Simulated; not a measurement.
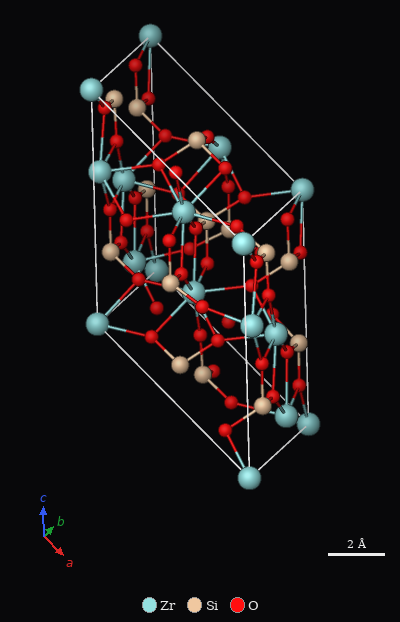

Fig. 1: The input geometry (ball-and-stick view of the cell of the calculation, seen slightly off an axis). An atom can appear more than once, as a periodic image.

Geometry relaxation of Zr$_{7}$Si$_{8}$O$_{32}$ (part 1 of 3)

System: Zr$_{7}$Si$_{8}$O$_{32}$ (defect cell, 47 atoms in the cell).
Method: DFT PBE, scalar-relativistic, plane waves, PAW, spin-polarised.

The structure derives from a Materials Project entry. It belongs to a series of runs on one base structure; here: Zr vacancy (site a), charge +0, atoms relaxed at the host's cell, started again with a moment of 2 μB.

Input file:
```yaml
crystal:
  lattice:
    - [0.0, 6.6775194981, -6.0234748228]
    - [-6.6775194981, 0.0, 6.0234748228]
    - [6.6775194981, 0.0, 6.0234748228]
  atoms:
    - { symbol: Zr, position: [0.0, 0.5, 0.5] }
    - { symbol: Zr, position: [0.5, 0.25, 0.75] }
    - { symbol: Zr, position: [0.0, 0.0, 0.0] }
    - { symbol: Zr, position: [0.5, 0.3810154912, 0.3757624203] }
    - { symbol: Zr, position: [-0.0052530709, 0.1189845088, 0.6189845088] }
    - { symbol: Zr, position: [0.5, 0.8757624203, 0.8810154912] }
    - { symbol: Zr, position: [0.0052530709, 0.6242375797, 0.1242375797] }
    - { symbol: Si, position: [0.5, 1.0018290284, 0.5018290284] }
    - { symbol: Si, position: [0.0, 0.75, 0.75] }
    - { symbol: Si, position: [0.5, 0.4981709716, -0.0018290284] }
    - { symbol: Si, position: [0.0, 0.25, 0.25] }
    - { symbol: Si, position: [0.9999646074, 0.8746604112, 0.3746604112] }
    - { symbol: Si, position: [0.5, 0.6253395888, 0.6253041962] }
    - { symbol: Si, position: [3.53926e-05, 0.3746958038, 0.8746958038] }
    - { symbol: Si, position: [0.5, 0.1253041962, 0.1253395888] }
    - { symbol: O, position: [0.2998505703, 0.8273605237, 0.3273605237], spin: 0.25 }
    - { symbol: O, position: [0.8164872871, 0.566972939, 0.5697540466] }
    - { symbol: O, position: [0.3141834236, 0.3149031662, 0.8149031662] }
    - { symbol: O, position: [0.8164872871, 0.0697540466, 0.066972939] }
    - { symbol: O, position: [-0.0058301672, 0.689879308, 0.3754305516] }
    - { symbol: O, position: [0.5, 0.4443898614, 0.6346749396] }
    - { symbol: O, position: [0.0058301672, 0.1957094752, 0.8812607188] }
    - { symbol: O, position: [0.5, 0.9437353881, 0.1201888454], spin: 0.25 }
    - { symbol: O, position: [0.9941698328, 0.8754305516, 0.189879308] }
    - { symbol: O, position: [0.5, 0.6201888454, 0.4437353881], spin: 0.25 }
    - { symbol: O, position: [0.0058301672, 0.3812607188, 0.6957094752] }
    - { symbol: O, position: [0.5, 0.1346749396, 0.9443898614] }
    - { symbol: O, position: [0.1835127129, 0.2504856519, 0.2532667596] }
    - { symbol: O, position: [0.7001494297, 0.0275099534, 0.5275099534], spin: 0.25 }
    - { symbol: O, position: [0.1835127129, 0.7532667596, 0.7504856519] }
    - { symbol: O, position: [0.6858165764, 0.5007197426, 0.0007197426] }
    - { symbol: O, position: [0.5, 0.1850968338, 0.4992802574] }
    - { symbol: O, position: [1.0027811076, 0.933027061, 0.7495143481] }
    - { symbol: O, position: [0.5, 0.6726394763, 0.9724900466], spin: 0.25 }
    - { symbol: O, position: [0.9972188924, 0.4302459534, 0.2467332404] }
    - { symbol: O, position: [0.1902850782, 0.0556101386, 0.5556101386] }
    - { symbol: O, position: [0.6855512435, 0.810120692, 0.8042905248] }
    - { symbol: O, position: [0.1764534573, 0.5562646119, 0.0562646119], spin: 0.25 }
    - { symbol: O, position: [0.6855512435, 0.3042905248, 0.310120692] }
    - { symbol: O, position: [0.8235465427, 0.8798111546, 0.3798111546], spin: 0.25 }
    - { symbol: O, position: [0.3144487565, 0.6245694484, 0.6187392812] }
    - { symbol: O, position: [0.8097149218, 0.3653250604, 0.8653250604] }
    - { symbol: O, position: [0.3144487565, 0.1187392812, 0.1245694484] }
    - { symbol: O, position: [0.0027811076, 0.2495143481, 0.433027061] }
    - { symbol: O, position: [0.5, 0.9992802574, 0.6850968338] }
    - { symbol: O, position: [0.9972188924, 0.7467332404, 0.9302459534] }
    - { symbol: O, position: [0.5, 0.4724900466, 0.1726394763], spin: 0.25 }
  host:
    lattice:
      - [-3.3387597491, 3.3387597491, 3.0117374114]
      - [3.3387597491, -3.3387597491, 3.0117374114]
      - [3.3387597491, 3.3387597491, -3.0117374114]
    atoms:
      - { symbol: Zr, position: [0.0, 0.0, 0.0] }
      - { symbol: Zr, position: [0.75, 0.25, 0.5] }
      - { symbol: Si, position: [0.5, 0.5, 0.0] }
      - { symbol: Si, position: [0.25, 0.75, 0.5] }
      - { symbol: O, position: [0.1359051605, 0.3196650584, 0.8162401022] }
      - { symbol: O, position: [0.0696650584, 0.7534249562, 0.6837598978] }
      - { symbol: O, position: [0.0696650584, 0.3859051605, 0.3162401022] }
      - { symbol: O, position: [0.5034249562, 0.3196650584, 0.1837598978] }
      - { symbol: O, position: [0.6803349416, 0.4965750438, 0.8162401022] }
      - { symbol: O, position: [0.6140948395, 0.9303349416, 0.6837598978] }
      - { symbol: O, position: [0.2465750438, 0.9303349416, 0.3162401022] }
      - { symbol: O, position: [0.6803349416, 0.8640948395, 0.1837598978] }
basis:
  ecutwfc: 420
  xc_grid: 2
kpoints:
  mp_grid: { grid: [2, 2, 2], shift: [0.5, 0.5, 0.5] }
hamiltonian:
  xc: pbe
scf:
  occupations: { method: gaussian, width: 0.01 }
output:
  forces: true
  stress: false
  eigenvalues: true
  populations: true
  charged_corrections:
    defect_position: [0.5, 0.75, 0.25]
    epsilon: [[13.9347, 0.0, 0.0], [0.0, 13.9347, 0.0], [0.0, 0.0, 12.8306]]
  write_density: true
  write_potential: true
  elf: true
  volumetric_format: npy
magnetization:
  spin_polarized: true
relax:
  adjacent_minimum: "off"
  f_tol: 0.025
  max_steps: 45
```

Run as:
```bash
dft run input.yaml --threads 4 --pin off --max-ram 10240MiB --backend cpu --events-out ev --progress --plain --runs-dir out
```

Log:
```
Engine: dft, aarch64-unknown-linux-gnu
Pseudopotentials: kind: paw
Pseudopotential: Zr, paw, valence charge 12, recommended cutoff 420 eV (normal), Zr.paw
Pseudopotential: Si, paw, valence charge 4, recommended cutoff 420 eV (normal), Si.paw
Pseudopotential: O, paw, valence charge 6, recommended cutoff 420 eV (normal), O.paw
Functional definition: PBE
  parameter kappa = 0.804
  parameter beta = 0.06672455060314922
  exchange = pbe_x(kappa = kappa, mu = beta*pi^2/3)
  correlation = pbe_c(beta = beta)
Crystal: 47 atoms, lattice volume = 537.165 Å³
Basis set: ecut = 420 eV, 10469 PW (Γ), exchange–correlation on 128×128×128 points (8 copies of the dense FFT grid, shifted against one another)
Bands: 202, of which v1, the nominal top of the filled ones, is band 154 counted from 1 (153 counted from 0)
Symmetry: 8 space group operations
Space group: I-42m (ITA 121), of the structure as read, at distance tolerance 8.1e-5 Å
Magnetic group: BNS 121.327 (UNI 987), of the structure as read, at distance tolerance 8.1e-5 Å
k-points: 3 of 8 (time reversal used)
Non-local potential: Zr, projectors of the file, l = 0: 3, l = 1: 2, l = 2: 2, l = 3: 2
Non-local potential: Si, projectors of the file, l = 0: 2, l = 1: 2, l = 2: 2
Non-local potential: O, projectors of the file, l = 0: 2, l = 1: 2, l = 2: 1
PAW form: soft (Blöchl's): semilocal exchange-correlation on the pseudo side does not see the compensation charge
PAW one-centre angular grid: Zr, 590 points (default); XC on 64 Gauss nodes
PAW one-centre angular grid: Si, 110 points (default); XC on 64 Gauss nodes
PAW one-centre angular grid: O, 110 points (default); XC on 64 Gauss nodes
Initial density: superposition of atomic densities (chi_scale 0.1, normalization cell, long waves kept (reshape's long-wave potential 0.28 eV rms))
Starting moments: Σ|m| = 2 μB on 8 of 47 sites
Initial wavefunctions: pseudopotential atomic-orbital guess
Functional: x = pbe(κ = 0.804, μ = 0.2195149727645171), c = pbe(β = 0.06672455060314922)
SCF iter   1: F=—  HF=-52588.538458 eV  |F-HF|=—  |Δ(HF+E_count)|=         —  Δρ=5.18e-2 (↑4.58e-2 ↓5.18e-2)  dr2=7.86e1  dr2_m=8.33e-1  M=4.000 μB ∫|m|=4.019 μB  β_m=0.30  ethr=3.10e-3  ⟨swp⟩=6.0  Hψ=4593  notcnv=0  defer=208
Mixer restart at iter 1: flushing history
preconditioner: auto → Resta (q_TF=auto, 2.487 Å⁻¹)  ε∞=5.0  [insulator: Δε(μ)=0.086 eV  Ē_g=12.700 eV  σ=0.010 eV  W_gap=0.52  n_scr=152 (ndim 8)  ℏωp=25.4 eV  f_vac=0.006  D(μ)=32.54/eV (n_scr^D=322)  ε∞_Penn≈5.0]
spin=Collinear: Resta preconditioning applied to the charge; magnetization (m = ρ↑ − ρ↓) channel mixes plain (no charge-response kernel on spin).
SCF iter   2: F=—  HF=-52575.966238 eV  |F-HF|=—  |Δ(HF+E_count)|=    1.26e1  Δρ=2.90e-2 (↑2.74e-2 ↓2.90e-2)  dr2=2.49e1  dr2_m=4.64e-1  M=4.000 μB ∫|m|=4.060 μB  β_m=0.46  ethr=3.10e-3  ⟨swp⟩=2.0  Hψ=1998  notcnv=0  defer=250
SCF iter   3: F=—  HF=-52580.699080 eV  |F-HF|=—  |Δ(HF+E_count)|=    4.73e0  Δρ=1.33e-2 (↑1.16e-2 ↓1.33e-2)  dr2=2.57e0  dr2_m=6.37e-2  M=4.000 μB ∫|m|=4.211 μB  β_m=0.62  ethr=3.10e-3  ⟨swp⟩=2.7  Hψ=2007  notcnv=0  defer=250
SCF iter   4: F=—  HF=-52583.741327 eV  |F-HF|=—  |Δ(HF+E_count)|=    3.04e0  Δρ=5.97e-3 (↑4.35e-3 ↓5.97e-3)  dr2=5.18e-1  dr2_m=3.79e-2  M=4.000 μB ∫|m|=4.340 μB  β_m=0.81  ethr=8.34e-4  ⟨swp⟩=2.0  Hψ=1955  notcnv=0  defer=250
SCF iter   5: F=—  HF=-52583.810639 eV  |F-HF|=—  |Δ(HF+E_count)|=   6.93e-2  Δρ=4.39e-3 (↑2.59e-3 ↓4.39e-3)  dr2=2.33e-1  dr2_m=6.81e-3  M=4.000 μB ∫|m|=4.411 μB  β_m=0.70  ethr=1.68e-4  ⟨swp⟩=3.0  Hψ=2082  notcnv=0  defer=246
SCF iter   6: F=—  HF=-52583.788049 eV  |F-HF|=—  |Δ(HF+E_count)|=         —  Δρ=1.93e-3 (↑9.03e-4 ↓1.93e-3)  dr2=3.21e-2  dr2_m=2.71e-3  M=4.000 μB ∫|m|=4.419 μB  β_m=0.70  ethr=7.57e-5  ⟨swp⟩=2.0  Hψ=1924  notcnv=0  defer=246
Mixer restart at iter 6: flushing history
SCF iter   7: F=—  HF=-52583.817537 eV  |F-HF|=—  |Δ(HF+E_count)|=   2.95e-2  Δρ=8.16e-4 (↑6.20e-4 ↓8.16e-4)  dr2=4.49e-3  dr2_m=1.20e-3  M=4.000 μB ∫|m|=4.417 μB  β_m=0.75  ethr=1.04e-5  ⟨swp⟩=2.5  Hψ=2006  notcnv=0  defer=246
SCF iter   8: F=—  HF=-52583.818212 eV  |F-HF|=—  |Δ(HF+E_count)|=   6.75e-4  Δρ=3.59e-4 (↑2.12e-4 ↓3.59e-4)  dr2=1.39e-3  dr2_m=2.01e-4  M=4.000 μB ∫|m|=4.416 μB  β_m=0.87  ethr=1.46e-6  ⟨swp⟩=2.0  Hψ=1803  notcnv=0  defer=246
SCF iter   9: F=—  HF=-52583.818317 eV  |F-HF|=—  |Δ(HF+E_count)|=   1.05e-4  Δρ=2.20e-4 (↑1.33e-4 ↓2.20e-4)  dr2=4.87e-4  dr2_m=2.83e-5  M=4.000 μB ∫|m|=4.414 μB  β_m=0.77  ethr=4.51e-7  ⟨swp⟩=2.0  Hψ=1973  notcnv=0  defer=246
SCF iter  10: F=—  HF=-52583.818394 eV  |F-HF|=—  |Δ(HF+E_count)|=   7.73e-5  Δρ=9.76e-5 (↑4.00e-5 ↓9.76e-5)  dr2=7.97e-5  dr2_m=8.37e-6  M=4.000 μB ∫|m|=4.414 μB  β_m=0.79  ethr=1.58e-7  ⟨swp⟩=2.0  Hψ=1935  notcnv=0  defer=246
SCF iter  11: F=—  HF=-52583.818423 eV  |F-HF|=—  |Δ(HF+E_count)|=   2.91e-5  Δρ=2.09e-5 (↑1.85e-5 ↓2.09e-5)  dr2=1.03e-5  dr2_m=1.81e-7  M=4.000 μB ∫|m|=4.414 μB  β_m=0.89  ethr=2.59e-8  ⟨swp⟩=2.0  Hψ=1905  notcnv=0  defer=246
SCF iter  12: F=-52583.818431 eV  HF=-52583.818432 eV  |F-HF|=6.26e-7  |Δ(HF+E_count)|=   8.37e-6  Δρ=1.19e-5 (↑4.28e-6 ↓1.19e-5)  dr2=1.46e-6  dr2_m=1.36e-7  M=4.000 μB ∫|m|=4.414 μB  ethr=3.33e-9  ⟨swp⟩=16.0  Hψ=11181  notcnv=0
SCF 1 converged in 12 iterations: F = -52583.818431 eV  dr2 = 1.46e-6
  greatest PAW one-centre occupation: 0.995 electrons in one spin orbital (limit 2), on the Zr atom at site 1 (counted from 0), in its partial waves of l = 0
relax step   1: F+E_penalty+E_count = -52583.81843089 eV  Δ(F+E_penalty+E_count) = +0.000e0 eV  max|allowed force component| = 2.218e-2 eV/Å  Δτ_max = 0.0000 Å  (12 SCF iters, dr2 threshold 1.56e-5 eV, accepted)
Initial density: handed on by an earlier stage of this run
Starting moments: Σ|m| = 2 μB on 8 of 47 sites; this step starts from the density that it was given
Initial wavefunctions: those handed on with the density
iter 1 solved again at ethr=2.26e-10 eV; its pass at ethr=3.10e-3 eV (dr2=6.97e-7 eV) is discarded
SCF iter   1: F=—  HF=-52583.818431 eV  |F-HF|=—  |Δ(HF+E_count)|=         —  Δρ=6.58e-6 (↑4.22e-6 ↓6.58e-6)  dr2=6.95e-7  dr2_m=2.74e-8  M=4.000 μB ∫|m|=4.414 μB  β_m=0.65  ethr=2.26e-10  ⟨swp⟩=1.0  Hψ=2844  notcnv=0
preconditioner: auto → Resta (q_TF=auto, 2.487 Å⁻¹)  ε∞=4.0  [insulator: Δε(μ)=0.083 eV  Ē_g=15.849 eV  σ=0.010 eV  W_gap=1.00  n_scr=152 (ndim 8)  ℏωp=27.5 eV  f_vac=0.023  D(μ)=0.00/eV (n_scr^D=0)  ε∞_Penn≈4.0]
spin=Collinear: Resta preconditioning applied to the charge; magnetization (m = ρ↑ − ρ↓) channel mixes plain (no charge-response kernel on spin).
SCF iter   2: F=—  HF=-52583.818432 eV  |F-HF|=—  |Δ(HF+E_count)|=   2.53e-7  Δρ=3.73e-6 (↑3.11e-6 ↓3.73e-6)  dr2=2.65e-7  dr2_m=4.63e-9  M=4.000 μB ∫|m|=4.414 μB  β_m=0.51  ethr=2.26e-10  ⟨swp⟩=2.0  Hψ=1766  notcnv=0
SCF iter   3: F=—  HF=-52583.818432 eV  |F-HF|=—  |Δ(HF+E_count)|=   6.53e-8  Δρ=3.41e-6 (↑1.63e-6 ↓3.41e-6)  dr2=1.46e-7  dr2_m=1.18e-8  M=4.000 μB ∫|m|=4.414 μB  β_m=0.60  ethr=8.62e-11  ⟨swp⟩=2.0  Hψ=1750  notcnv=0
iter 4 did not close the SCF: its close was put off for a magnetic moment that had not settled (scf_convergence_deferred on its scf_iter line)
SCF iter   4: F=-52583.818432 eV  HF=-52583.818432 eV  |F-HF|=4.93e-8  |Δ(HF+E_count)|=   7.46e-8  Δρ=2.68e-6 (↑7.16e-7 ↓2.68e-6)  dr2=6.27e-8  dr2_m=6.74e-9  M=4.000 μB ∫|m|=4.414 μB  β_m=0.65  ethr=3.25e-11  ⟨swp⟩=8.3  Hψ=6629  notcnv=0
SCF iter   5: F=-52583.818432 eV  HF=-52583.818432 eV  |F-HF|=2.10e-9  |Δ(HF+E_count)|=   2.34e-9  Δρ=7.17e-7 (↑2.72e-7 ↓7.17e-7)  dr2=4.14e-9  dr2_m=7.13e-10  M=4.000 μB ∫|m|=4.414 μB  ethr=2.04e-11  ⟨swp⟩=6.5  Hψ=6395  notcnv=0
SCF 2 converged in 5 iterations: F = -52583.818432 eV  dr2 = 4.14e-9
relax step   2: F+E_penalty+E_count = -52583.81843179 eV  Δ(F+E_penalty+E_count) = -8.908e-7 eV  max|allowed force component| = 2.286e-2 eV/Å  Δτ_max = 0.0000 Å  (5 SCF iters, accepted)
```

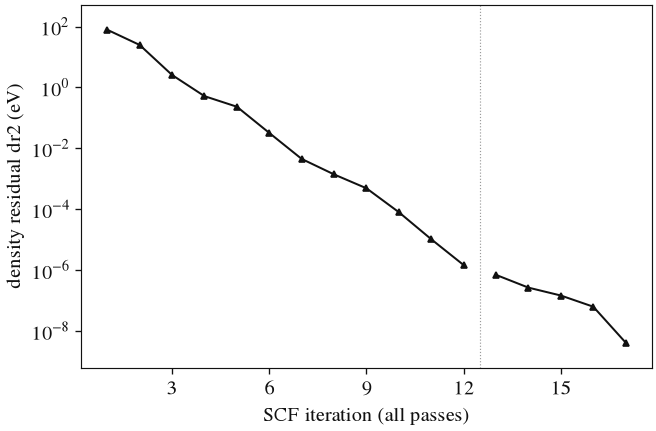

Fig. 2: Convergence of the self-consistent field: density residual dr2 against the SCF iteration. The dotted lines part the SCF passes of the relaxation: geometry steps, rejected trials and re-solves on a re-selected basis. The passes take 12 and 5 iterations.

```
SCF converged after 5 iterations
Magnetization: 4.0000 μB (156.0000 up, 152.0000 down)
Absolute magnetization: 4.4147 μB (∫|ρ↑−ρ↓|, with the PAW one-centre terms)
Spin contamination: 0.0112 ħ² per cell (⟨S²⟩ above its minimum at these occupations)
Per-site moments (μB) at R_I (Å): [(-0.0036847664528588406, 0.8841401294570428), (-0.006116653183765835, 0.8754295970245523), (-0.0036847664528589156, 0.884140129457043), (-0.00823245738961834, 0.8575706043636872), (-0.008232457389618402, 0.857570604363687), (-0.008232457389618359, 0.8575706043636872), (-0.008232457389618341, 0.857570604363687), (-0.0044314929927146834, 0.6637846617894073), (-0.00045452410286395996, 0.6745844397609218), (-0.004431492992714714, 0.6637846617894066), (-0.0004545241028638835, 0.6745844397609222), (-0.00222381986955899, 0.6718456113564054), (-0.002223819869558906, 0.6718456113564057), (-0.00222381986955896, 0.6718456113564055), (-0.0022238198695589437, 0.6718456113564056), (0.23522362901340463, 0.6637846617894073), (0.02600240156274536, 0.6745844397609218), (0.08066497594429266, 0.6808780347740881), (0.026002401562745452, 0.6745844397609223), (0.0655105412471448, 0.6764287866124485), (0.06175265274053337, 0.6756987826900112), (0.06551054124714475, 0.6764287866124485), (0.23337336195012512, 0.6718456113564056), (0.06551054124714466, 0.6764287866124482), (0.2333733619501252, 0.6718456113564057), (0.06551054124714469, 0.6764287866124484), (0.06175265274053346, 0.6756987826900117), (0.02600240156274538, 0.6745844397609222), (0.23522362901340468, 0.6637846617894075), (0.02600240156274539, 0.6745844397609218), (0.08066497594429282, 0.6808780347740883), (0.0806649759442926, 0.6808780347740881), (0.02600240156274538, 0.6745844397609229), (0.23522362901340452, 0.6637846617894071), (0.02600240156274537, 0.6745844397609224), (0.0617526527405334, 0.6756987826900108), (0.06551054124714482, 0.6764287866124482), (0.23337336195012542, 0.6718456113564055), (0.06551054124714466, 0.6764287866124484), (0.23337336195012534, 0.6718456113564054), (0.06551054124714471, 0.6764287866124481), (0.061752652740533424, 0.6756987826900115), (0.0655105412471448, 0.6764287866124483), (0.026002401562745286, 0.6745844397609224), (0.08066497594429235, 0.6808780347740877), (0.02600240156274537, 0.6745844397609233), (0.2352236290134042, 0.6637846617894066)]
Free energy (F): -52583.818432 eV
Harris-Foulkes:  -52583.818432 eV  (|F-HF|=2.10e-9)
Internal energy: -52583.818432 eV  (E = F + TS)
E sigma→0 (E₀):  -52583.818432 eV
Fermi energy:    6.785221 eV
--- Per-component energies (eV) ---
  E_band       = -1276.358292
  E_kinetic    = 8346.528416
  E_local      = -17793.086494  (includes V_loc(G=0)·N_el)
  E_nonlocal   = 2259.300194
  E_hartree    = 6193.287142
  E_xc         = -3956.534751
  E_vxc        = -4752.394325  (∫ρ·V_xc dr)
  E_paw        = -29839.088720  (= ΣΔE_a)
  E_vpaw       = -1723.358436  (= ΣTr[D̂ρ^β])
  E_aug_tail   = 0.079441  (compensation charges beyond the density's cutoff)
  E_ewald      = -17794.303660
  E_smearing   = -0.000000  (= −TS)
  E_closure    = -0.000000  (closes the sum)
  Σ components = -52583.818432   (vs F -52583.818432, Δ=0.00e0)
```

Timing: the PBE relaxation behind this (47 atoms in its input) took 91 s on 4 threads of Arm Neoverse V2, with a peak memory of 2.5 GiB. The machine was shared, and the program was a development build.
